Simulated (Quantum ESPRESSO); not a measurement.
## TaS₂: relaxation of cell and atoms (part 3 of 3)

TaS₂ (P-3m1, 3 atoms in the cell); Kohn-Sham DFT of a periodic cell, PBE with rVV10, PseudoDojo 0.4.1 SR PBE standard, no spin polarisation (Quantum ESPRESSO 7.5); cutoff 789.13 eV, 9×9×5 k-mesh, fermi-dirac of 0.05 eV. The structure derives from an entry of the Crystallography Open Database.

Geometry of the input (Å; fractional positions):
```
3.3500  0.0000  0.0000
-1.6750  2.9012  0.0000
0.0000  0.0000  5.8600
Ta 0.0000  0.0000  0.0000
S  0.6667  0.3333  0.7500
S  0.3333  0.6667  0.2500
```

### The program's output, continued
```
   -57.9890 -24.6285 -24.4551 -24.3998  -2.9013  -2.0725   4.6902   5.3549
     6.5742   7.1080   8.7279   8.8573   9.7540  12.8564  13.3566  14.9050
    14.9731  16.1312  16.8388

          k = 0.0000 0.3865 0.2291 (  2833 PWs)   bands (ev):

   -57.9890 -24.6285 -24.4551 -24.3999  -2.8038  -2.1922   4.6778   5.3018
     6.8491   7.0517   8.5846   8.9531   9.7633  12.9462  13.2981  14.7363
    14.8776  16.0547  16.5526

          k = 0.0000 0.5153 0.0000 (  2840 PWs)   bands (ev):

   -57.9860 -24.6929 -24.4704 -24.3868  -2.4698  -1.9631   4.0850   5.9754
     6.4710   7.0738   7.2833   8.6529   9.8732  13.3388  13.8046  15.0840
    15.7131  16.4418  17.6901

          k = 0.0000 0.5153 0.1146 (  2835 PWs)   bands (ev):

   -57.9860 -24.6929 -24.4704 -24.3869  -2.5737  -1.8179   4.0058   5.4124
     6.7175   6.9838   7.9885   8.8297   9.7170  13.3337  13.9345  14.8498
    15.3283  16.1222  16.7211

          k = 0.0000 0.5153 0.2291 (  2834 PWs)   bands (ev):

   -57.9860 -24.6929 -24.4704 -24.3869  -2.6118  -1.7583   3.9715   5.2805
     6.6311   6.8889   8.6422   9.0327   9.4100  13.3499  13.8085  14.9182
    15.0854  15.9424  16.3021

          k = 0.1116 0.1932 0.0000 (  2853 PWs)   bands (ev):

   -57.9947 -24.4981 -24.4295 -24.4239  -3.6802  -2.1982   4.3831   6.2950
     7.1229   7.8246   8.5550   9.4750  10.7602  11.6617  12.1749  14.3603
    14.8610  17.7972  18.1961

          k = 0.1116 0.1932 0.1146 (  2846 PWs)   bands (ev):

   -57.9947 -24.4981 -24.4295 -24.4239  -3.5828  -2.3550   4.6471   6.2526
     7.0783   7.7967   8.5314   9.0848  10.9966  11.6047  12.4376  14.3691
    14.7411  17.8482  18.1701

          k = 0.1116 0.1932 0.2291 (  2842 PWs)   bands (ev):

   -57.9947 -24.4981 -24.4295 -24.4240  -3.3481  -2.6808   5.2694   5.9578
     7.0338   7.8762   8.2908   8.6591  11.2422  11.5857  12.9014  14.2698
    14.5345  17.8468  18.2984

          k = 0.1116 0.3221 0.0000 (  2848 PWs)   bands (ev):

   -57.9905 -24.5855 -24.4584 -24.4061  -3.0841  -2.1666   5.1340   5.8760
     6.1843   7.2215   7.9336   8.7582  10.7159  12.0209  13.0115  14.4350
    15.9594  17.7937  18.5722

          k = 0.1116 0.3221 0.1146 (  2840 PWs)   bands (ev):

   -57.9905 -24.5855 -24.4584 -24.4062  -3.0430  -2.2125   4.9408   5.8805
     6.3373   7.1745   8.0970   8.9371  10.5000  12.2469  13.2469  14.1931
    15.3503  16.9900  18.0214

          k = 0.1116 0.3221 0.2291 (  2835 PWs)   bands (ev):

   -57.9905 -24.5855 -24.4584 -24.4062  -2.8659  -2.4281   5.0081   5.6942
     6.7084   7.2087   8.1075   8.6146  10.6751  12.1151  13.4416  14.2317
    14.8182  16.9760  17.8977

          k = 0.1116 0.4509 0.0000 (  2831 PWs)   bands (ev):

   -57.9867 -24.6608 -24.4846 -24.3899  -2.5128  -2.0708   4.6314   5.7324
     6.3770   6.8804   7.7400   7.8883  10.7089  12.6707  13.7086  14.7834
    15.7827  17.3739  17.6718

          k = 0.1116 0.4509 0.1146 (  2831 PWs)   bands (ev):

   -57.9867 -24.6608 -24.4846 -24.3899  -2.6014  -1.9489   4.4988   5.2792
     6.7198   6.9281   7.9068   8.3100  10.4066  12.8845  13.7868  14.4581
    15.3031  16.7830  17.3305

          k = 0.1116 0.4509 0.2291 (  2829 PWs)   bands (ev):

   -57.9867 -24.6608 -24.4846 -24.3900  -2.5872  -1.9611   4.4563   5.1883
     6.7668   6.9905   8.0499   8.4521  10.2380  12.7137  13.6908  14.5269
    15.4811  16.4024  17.0496

          k = 0.1116 0.5797 0.0000 (  2832 PWs)   bands (ev):

   -57.9852 -24.6902 -24.4949 -24.3834  -2.3509  -1.9184   4.0990   5.9278
     6.4482   6.9640   7.5330   7.6386  10.6952  13.2648  13.7696  14.9861
    15.1346  17.1504  17.5633

          k = 0.1116 0.5797 0.1146 (  2838 PWs)   bands (ev):

   -57.9852 -24.6902 -24.4949 -24.3835  -2.4082  -1.8463   4.1001   5.6217
     6.5917   6.9059   7.7241   7.8448  10.5514  13.2038  13.7668  14.8804
    15.2114  16.9744  17.4936

          k = 0.1116 0.5797 0.2291 (  2843 PWs)   bands (ev):

   -57.9852 -24.6901 -24.4949 -24.3835  -2.4783  -1.7516   4.0735   5.4373
     6.5058   6.7926   8.0355   8.3359  10.1963  13.1657  13.7387  14.6274
    15.5943  16.5512  17.2074

          k = 0.2231 0.3865 0.0000 (  2826 PWs)   bands (ev):

   -57.9870 -24.6332 -24.5054 -24.3911  -2.5156  -2.1273   5.2284   5.7574
     5.9324   6.9008   7.0243   8.2699  11.3233  12.1891  13.7326  14.1810
    16.3913  16.8956  18.6354

          k = 0.2231 0.3865 0.1146 (  2822 PWs)   bands (ev):

   -57.9870 -24.6332 -24.5054 -24.3911  -2.4874  -2.1554   5.1629   5.3874
     6.4362   6.9244   7.0971   8.2250  11.2541  12.0374  13.7334  14.2332
    16.0092  17.6578  17.9016

          k = 0.2231 0.3865 0.2291 (  2826 PWs)   bands (ev):

   -57.9870 -24.6332 -24.5054 -24.3912  -2.4271  -2.2155   5.0746   5.1432
     6.9193   7.0100   7.1876   8.0920  11.2837  11.6391  13.6860  14.4053
    15.7365  17.4163  18.6722

          k = 0.2231 0.5153 0.0000 (  2826 PWs)   bands (ev):

   -57.9847 -24.6556 -24.5446 -24.3813  -2.1732  -1.9994   4.6402   5.5687
     6.2831   6.7539   6.9596   7.7818  11.6680  12.7353  13.4923  14.4402
    15.3802  16.4484  18.6468

          k = 0.2231 0.5153 0.1146 (  2828 PWs)   bands (ev):

   -57.9847 -24.6556 -24.5446 -24.3813  -2.2510  -1.9136   4.6342   5.3946
     6.3651   6.8334   7.0775   7.8114  11.3332  12.7324  13.4412  14.4801
    15.4715  17.1962  18.3470

          k = 0.2231 0.5153 0.2291 (  2836 PWs)   bands (ev):

   -57.9847 -24.6555 -24.5446 -24.3814  -2.2827  -1.8804   4.6639   5.2987
     6.4195   6.8783   7.1582   7.8534  11.0376  12.3578  13.4044  14.7746
    16.0723  17.6053  18.0767

          k = 0.3347 0.5797 0.0000 (  2820 PWs)   bands (ev):

   -57.9839 -24.6110 -24.6110 -24.3779  -1.9995  -1.9995   5.0632   5.3993
     5.3993   7.0270   7.0270   7.6505  12.2832  12.8531  12.8531  14.7518
    14.7518  15.9331  20.1912

          k = 0.3347 0.5797 0.1146 (  2826 PWs)   bands (ev):

   -57.9839 -24.6110 -24.6110 -24.3779  -2.0025  -2.0025   5.1880   5.3806
     5.3806   7.1129   7.1129   7.3996  12.3082  12.5059  12.5059  15.1881
    15.1881  16.4206  19.7697

          k = 0.3347 0.5797 0.2291 (  2829 PWs)   bands (ev):

   -57.9839 -24.6110 -24.6110 -24.3780  -2.0074  -2.0074   5.3531   5.3531
     5.4583   6.9419   7.2563   7.2563  12.0751  12.0751  12.3423  15.8260
    15.8260  17.6305  19.1262

          k = 0.0000 0.1288-0.1146 (  2860 PWs)   bands (ev):

   -57.9975 -24.4389 -24.4365 -24.4108  -3.9224  -2.4097   4.3047   6.6057
     7.1515   8.8030   8.9617   9.4294  10.9632  11.6001  11.7097  14.2102
    14.8767  16.9382  17.3076

          k = 0.0000 0.1288-0.2291 (  2834 PWs)   bands (ev):

   -57.9975 -24.4389 -24.4366 -24.4108  -3.6827  -2.7792   5.1519   6.2559
     7.1624   7.9690   8.8292   9.3855  10.9974  11.5966  12.2611  14.3102
    14.9966  17.2230  17.7800

          k = 0.0000 0.2577-0.1146 (  2843 PWs)   bands (ev):

   -57.9935 -24.5283 -24.4316 -24.4196  -3.4051  -2.3685   4.9251   6.0001
     7.2062   7.3062   8.5536   8.7891  10.5521  11.9593  12.2885  14.7908
    15.1333  18.1235  18.3488

          k = 0.0000 0.2577-0.2291 (  2836 PWs)   bands (ev):

   -57.9935 -24.5283 -24.4316 -24.4196  -3.1716  -2.6689   5.3571   5.8302
     7.1813   7.2647   8.2138   8.8455  10.5458  12.3603  12.5035  14.4142
    14.9604  17.7934  17.9441

          k = 0.0000 0.3865-0.1146 (  2838 PWs)   bands (ev):

   -57.9890 -24.6285 -24.4551 -24.3998  -2.7077  -2.3341   5.1512   5.7151
     6.3150   7.2063   7.5936   8.6537  10.1359  12.5912  12.8664  15.4054
    16.1685  17.3522  17.7511

          k = 0.0000 0.3865-0.2291 (  2833 PWs)   bands (ev):

   -57.9890 -24.6285 -24.4551 -24.3999  -2.6179  -2.4198   4.9254   5.4571
     6.8432   7.1039   7.8021   8.8332  10.0163  12.7937  12.9436  14.9920
    15.6267  16.7721  16.9512

          k = 0.0000 0.5153-0.1146 (  2835 PWs)   bands (ev):

   -57.9860 -24.6929 -24.4704 -24.3869  -2.4507  -1.9871   4.1331   5.8910
     6.5145   7.0156   7.2925   8.7578   9.8637  13.3555  13.6043  15.4062
    15.4715  16.6655  17.4687

          k = 0.0000 0.5153-0.2291 (  2834 PWs)   bands (ev):

   -57.9860 -24.6929 -24.4704 -24.3869  -2.5542  -1.8451   4.0536   5.4859
     6.5042   6.9052   8.1575   8.9894   9.6395  13.3659  13.6247  14.9918
    15.3958  16.1782  17.0494

          k =-0.1116 0.3221-0.1146 (  2840 PWs)   bands (ev):

   -57.9905 -24.5855 -24.4584 -24.4062  -2.9733  -2.3131   5.3128   5.7945
     6.2928   7.3081   7.8708   8.4229  10.9975  11.6661  13.1002  14.5907
    15.7678  18.1261  18.5593

          k =-0.1116 0.3221-0.2291 (  2835 PWs)   bands (ev):

   -57.9905 -24.5855 -24.4584 -24.4062  -2.7556  -2.5570   5.1881   5.7171
     6.6534   7.3132   7.9770   8.2865  10.9520  11.7778  13.3025  14.4302
    15.1124  17.5775  18.2358

          k =-0.1116 0.4509-0.1146 (  2831 PWs)   bands (ev):

   -57.9867 -24.6608 -24.4846 -24.3899  -2.3748  -2.2272   4.6877   5.8122
     6.5016   6.7556   7.6110   7.8604  10.7885  12.3975  13.6749  14.8209
    16.5494  16.9910  17.5988

          k =-0.1116 0.4509-0.2291 (  2829 PWs)   bands (ev):

   -57.9867 -24.6608 -24.4846 -24.3900  -2.4776  -2.1030   4.5718   5.4034
     6.7374   6.9378   7.8881   8.0386  10.5450  12.4321  13.6876  14.5731
    16.2001  16.7749  17.2276

          k =-0.2231 0.5153-0.1146 (  2828 PWs)   bands (ev):

   -57.9847 -24.6556 -24.5446 -24.3813  -2.1693  -2.0068   4.6749   5.5401
     6.2782   6.8426   7.0008   7.6961  11.6080  12.3505  13.5044  14.5205
    16.0083  16.6676  18.2968

          k =-0.2231 0.5153-0.2291 (  2836 PWs)   bands (ev):

   -57.9847 -24.6555 -24.5446 -24.3814  -2.2491  -1.9211   4.6782   5.3963
     6.4020   6.7539   7.2332   7.7493  11.1903  12.1916  13.4336  14.7237
    16.6249  17.1535  17.8698

     the Fermi energy is    10.7438 ev

!    total energy              =    -174.44019091 Ry
     estimated scf accuracy    <          5.9E-13 Ry
     smearing contrib. (-TS)   =      -0.00089726 Ry
     internal energy E=F+TS    =    -174.43929365 Ry

     The total energy is F=E-TS. E is the sum of the following terms:
     one-electron contribution =     -54.70760079 Ry
     hartree contribution      =      36.94840923 Ry
     xc contribution           =     -42.17829424 Ry
     ewald contribution        =    -114.50180786 Ry

     convergence has been achieved in  12 iterations

     Forces acting on atoms (cartesian axes, Ry/au):

     atom    1 type  1   force =     0.00000000    0.00000000    0.00000000
     atom    2 type  2   force =    -0.00000000    0.00000000   -0.00000225
     atom    3 type  2   force =    -0.00000000    0.00000000    0.00000225

     Total force =     0.000003     Total SCF correction =     0.000002
     SCF correction compared to forces is large: reduce conv_thr to get better values

     Computing stress (Cartesian axis) and pressure

          total   stress  (Ry/bohr**3)                   (kbar)     P=        0.01
   0.00000007  -0.00000000   0.00000000            0.01       -0.00        0.00
  -0.00000000   0.00000007   0.00000000           -0.00        0.01        0.00
  -0.00000000  -0.00000000  -0.00000003           -0.00       -0.00       -0.00

=------------------------------------------------------------------------------=
   JOB DONE.
=------------------------------------------------------------------------------=
```

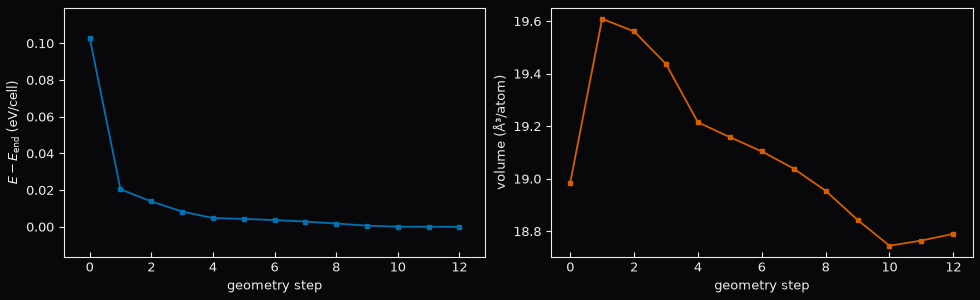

**Figure 1.** Progress of the relaxation, step by step (steps are counted from 0).

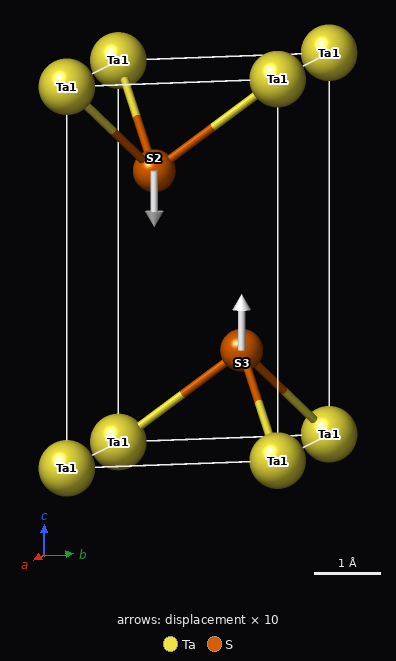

**Figure 2.** The starting structure with the displacements (without the part carried along by the change of the cell) as white arrows, magnified 10 times (ball-and-stick view of the cell of the calculation, seen slightly off an axis). The largest moves relative to the cell, 0.087 Å, are those of S2 and S3. Ta stays in place. The drawn cell changes as follows: a = b 3.350 → 3.336 Å (−0.4 %), c 5.860 → 5.848 Å (−0.2 %); the volume changes by −1.0 %. Among the contacts that change: Ta1–S2 2.426 → 2.472 Å. Among the angles that change: S2–Ta1–S3 92.7° → 95.1°, Ta1–S3–Ta1 87.3° → 84.9°, S2–Ta1–S2 87.3° → 84.9°. The space group stays P-3m1 (No. 164). Over 12 geometry steps the energy falls by 0.103 eV per cell of the calculation. Largest force component: 1.3 eV/Å at the start, under 0.0001 eV/Å at the end. (Atoms are counted from 1 in the order of the input.)

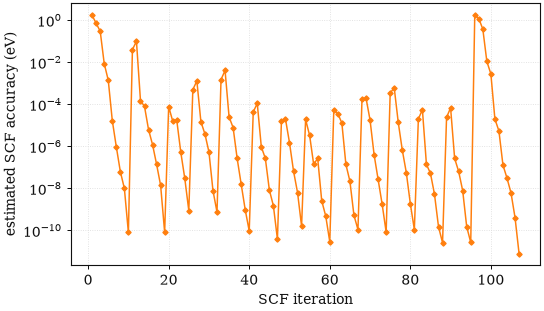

**Figure 3.** Convergence of the self-consistent field: estimated SCF accuracy against the iteration. The field takes 107 iterations in all.

### Key numbers

```tsv
quantity	value
outcome	converged
space group (tolerance 0.01 Å)	P-3m1 (164)
electrons treated	25
free energy	−2373.3797 eV
Fermi energy	10.744 eV
gap on the k-point mesh	none (metallic)
pressure	0.00 GPa
final volume	56.37 Å³
largest force (length of the vector) at the end	under 0.001 eV/Å
final cell	a = 3.336 Å, b = 3.336 Å, c = 5.848 Å, α = 90.00°, β = 90.00°, γ = 120.00°
wall time	6 min
peak memory	0.13 GiB
```

### Notes

Further notes kept with the run: rVV10 parameter b fitted to another functional. Notes on the run: SCF correction compared to forces is large. Points of doubt noted for this run: rvv10 parameter b fitted to another functional. Spin–orbit coupling is left out, which matters for Ta. The cell holds an odd number of electrons but the run has no spin polarisation.

Hardware: one thread of AMD EPYC 7B13 (Zen 3). The host was shared with other jobs.
